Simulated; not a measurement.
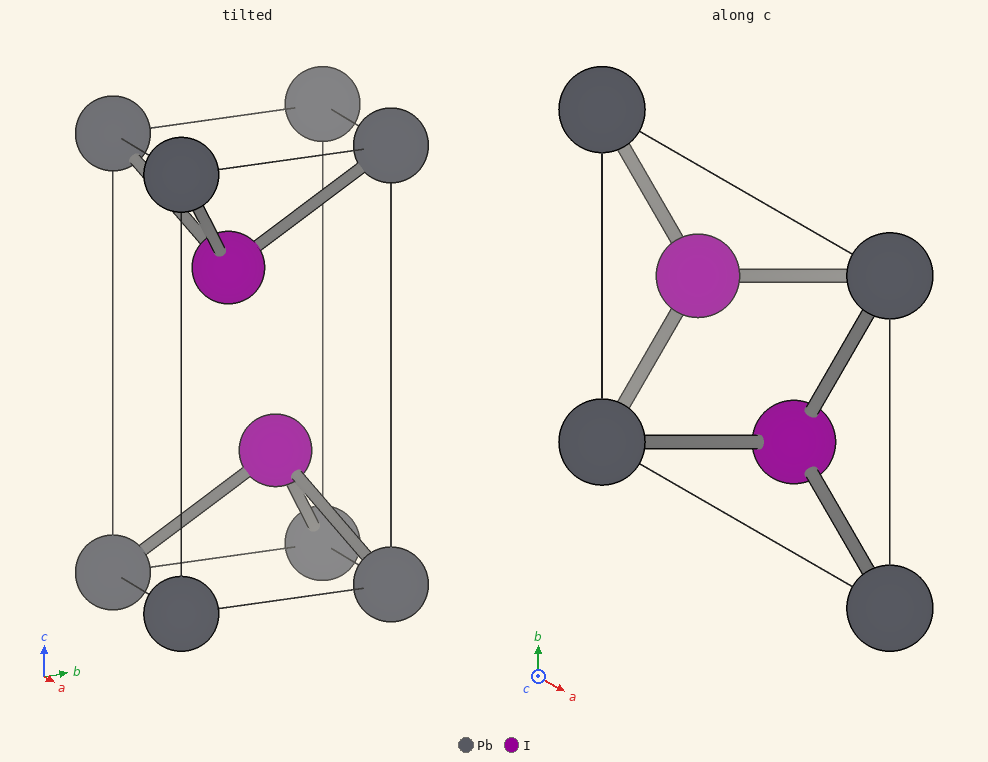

This ball-and-stick model is shown slightly off an axis and along the c axis. One conventional unit cell is framed, with atoms on its boundary repeated.

Cell parameters: a = 4.555 Å, b = 4.555 Å, c = 6.977 Å, α = 90.00°, β = 90.00°, γ = 120.00°.

What is the formula unit?

PbI₂. The cell holds 1 Pb, 2 I, counting shared atoms by their share.

Which of the 230 space groups is it?

P-3m1 (No. 164), with Pb on 1a and I on 2d.

Which prototype does it follow?

Cadmium iodide (CdI₂, 1T) type.

Describe the coordination of I.

Each I has three Pb in a trigonal pyramidal arrangement at about 3.2 Å.

How far does the bonding extend?

The contacts within bonding distance build PbI2 layers parallel to (001).

The structure was taken from a structure as deposited in the Crystallography Open Database. Earlier steps of the study may have refined or changed the cell and positions. It went into a calculation with the program.

Time and hardware: a run of the PBE single point behind this (3 atoms in its input) took 1.4 s of wall time on 4 threads of Arm Neoverse V1, with a peak memory of 0.45 GiB. The host was shared, and the program was a development build.
